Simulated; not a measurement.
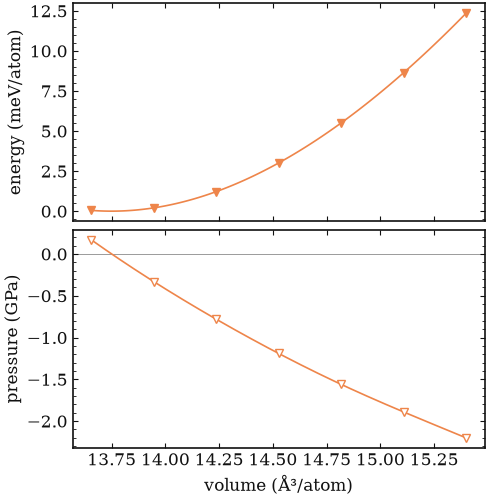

**Figure.** Energy and pressure against volume for NaH, space group Fm-3m (No. 225).

A third-order Birch–Murnaghan fit gives V0 = 13.75 Å³/atom, B0 = 23.9 GPa and B′ = 3.7. The energy rises from 0.05 meV/atom at volume 13.66 Å³/atom to 12.36 meV/atom at 15.40 Å³/atom. The pressure falls from 0.17 GPa at volume 13.66 Å³/atom to −2.20 GPa at 15.40 Å³/atom, and changes sign near 13.75 Å³/atom.

Calculation: all-electron LAPW DFT, no spin polarisation; energies at scaled volumes of the given cell, shape and fractions fixed, counted from the fit's minimum, third-order Birch-Murnaghan fit. Level: PBEsol.

- k mesh: 9×9×9
- occupations: Fermi–Dirac
- smearing width: 0.05 eV
- potentials: all electron LAPW, scalar relativistic
- program settings: basis error eV/atom 0.0005

Cell as given: a = 3.451 Å, b = 3.451 Å, c = 3.451 Å, α = 60.00°, β = 60.00°, γ = 60.00°; 2 atoms.

Cost: the PBEsol equation of state behind this (2 atoms in its input) took 15 s on one thread of Arm Neoverse V1. The host was shared with other jobs. The program was a development build.
